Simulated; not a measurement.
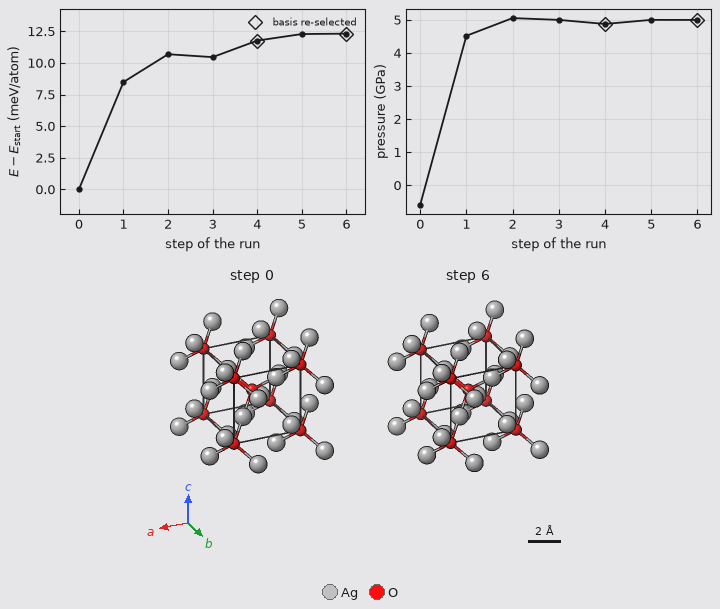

First and last geometry of a relaxation of crystalline Ag2O (set up in Pn-3m), with the history of the run. The picture is a ball-and-stick view of the cell of the calculation, seen from a free direction.

The run lets cell and atoms move.

The calculation used Kohn-Sham DFT of a periodic cell, PBEsol, built-in PAW.

Input file:
```yaml
crystal:
  lattice:
    - [4.718, 0.0, 0.0]
    - [0.0, 4.718, 0.0]
    - [0.0, 0.0, 4.718]
  atoms:
    - { symbol: Ag, position: [0.75, 0.25, 0.75] }
    - { symbol: Ag, position: [0.75, 0.75, 0.25] }
    - { symbol: Ag, position: [0.25, 0.75, 0.75] }
    - { symbol: Ag, position: [0.25, 0.25, 0.25] }
    - { symbol: O, position: [0.5, 0.5, 0.5] }
    - { symbol: O, position: [0.0, 0.0, 0.0] }
hamiltonian:
  xc: pbesol
  pseudopotentials: { kind: paw }
kpoints:
  mp_grid: { grid: [5, 5, 5] }
scf:
  occupations: { method: fermi_dirac, width: 0.05 }
output:
  forces: true
  stress: true
  eigenvalues: true
relax:
  f_tol: 0.01
  max_steps: 40
  cell: { stress_tol: 0.05, p_target: 5.0 }
```

Command:
```bash
dft run input.yaml --threads 2 --pin off --max-ram 5632MiB --backend cpu --events-out ev --progress --plain --runs-dir out
```

Question: Did the run converge, and what did it change?

Answer: It converged. After 4 accepted moves (6 points after the start) the energy has risen by 12.3 meV per atom. With the target pressure of 5 GPa, the enthalpy E + pV changes by −17.9 meV per atom. All forces vanish by symmetry, so only the cell relaxes. Pressure: −0.59 GPa at the start and 5.00 GPa at the end. The SCF was repeated twice at an unchanged geometry on a basis and grid sized afresh for the cell, which shifted the energy by 1.3 meV per atom at most. The atoms keep their places relative to the cell (all moves are under 0.005 Å). The drawn cell changes as follows: a = b = c 4.718 → 4.629 Å (−1.9 %); the volume changes by −5.5 %. Among the contacts that change: Ag–O 2.043 → 2.005 Å. The space group stays Pn-3m (No. 224).

Cost: the PBEsol cell relaxation behind this (6 atoms in its input) took 11 s of wall time on 2 threads of AMD EPYC 7R43 (Zen 3), with a peak memory of 0.44 GiB. The host was shared with other jobs. The program was a development build.
